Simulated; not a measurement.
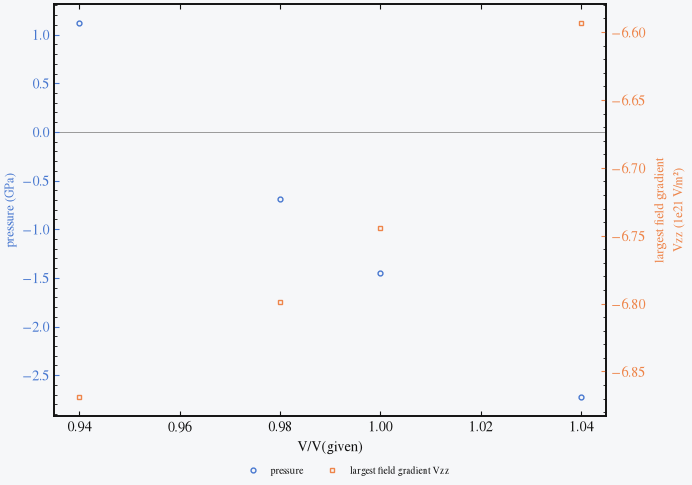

The picture above shows the pressure and largest field gradient Vzz against V/V(given) for BaSn₂, space group P-3m1 (No. 164).

Cell as given: a = 4.652 Å, b = 4.652 Å, c = 5.546 Å, α = 90.00°, β = 90.00°, γ = 120.00°; 3 atoms.

Calculation: periodic Kohn-Sham DFT of a crystal at fixed atoms, scaled to the stated factor times the given cell; pressure positive in compression. Level: LDA.

method frozen-core PAW; relativity scalar; k mesh 8×8×6; occupations Fermi–Dirac; smearing width 0.08 eV; wave cutoff 420 eV; PAW set soft_2.

V(given) is 34.65 Å³/atom.

The point at V/V(given) 1.01 is left out of the plot. What does the calculation give there?

```tsv
V/V(given)	pressure (GPa)	largest field gradient Vzz (1e21 V/m²)
1.01	-1.797	-6.711
```

Limits of the calculation: PAW files made with PBE; field gradient without spin-orbit coupling on heavy atoms; no gap: field gradients move with the k mesh; no spin-orbit coupling on heavy atoms; the atomic fractions, and in a volume scan the shape, are frozen while scaling, which makes layered, chain and framework solids too stiff.

Run times: 5 timed runs behind this (inputs of 3 atoms) took 11 to 37 s of wall time each (median 15 s), on one thread of Arm Neoverse V1. Launch command: `dft run input.yaml --threads 1 --pin off --max-ram 4096MiB --backend cpu --events-out ev --progress --plain --runs-dir out`. The hosts were shared, so the times are rough. The program was a development build.
